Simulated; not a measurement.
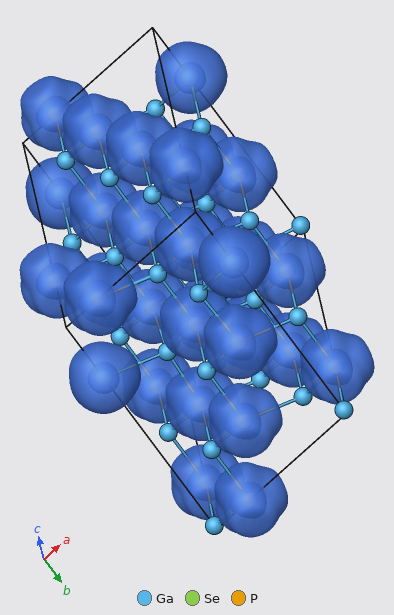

Figure. Ga₁₆P₁₅Se (cell with a defect). Isosurface of the ELF at 0.65 (blue), seen at an oblique angle. Only the valence region is drawn (cores and ρ < 0.01 e/Å³ removed). Sticks mark near contacts.

Spin-polarised.

The calculation used DFT PBE, scalar-relativistic, plane waves, PAW.

Core electrons are frozen (PAW), and the valence fields are smoothed inside the atomic spheres.

Q: Where are the electrons localised?

A: The surface consists of 15 regions on P in which the atom's valence shell and bonds are merged and one region on Se in which the atom's valence shell and bonds are merged, counted in one cell of 32 atoms. Regions shared between cells count once. Profiles from the grid: Ga–P (2.36 Å): the ELF peaks at about 0.90 between the atoms. Ga–Se (2.55 Å): the ELF is about 0.70 at the midpoint.

Q: Does the calculation give a band gap?

A: It has no gap at the Fermi level in this calculation.

The PBE relaxation behind this (32 atoms in its input) took 90 s on 8 threads of Arm Neoverse V1, with a peak memory of 2.5 GiB. The host was shared, so the time is rough. The program was a development build.
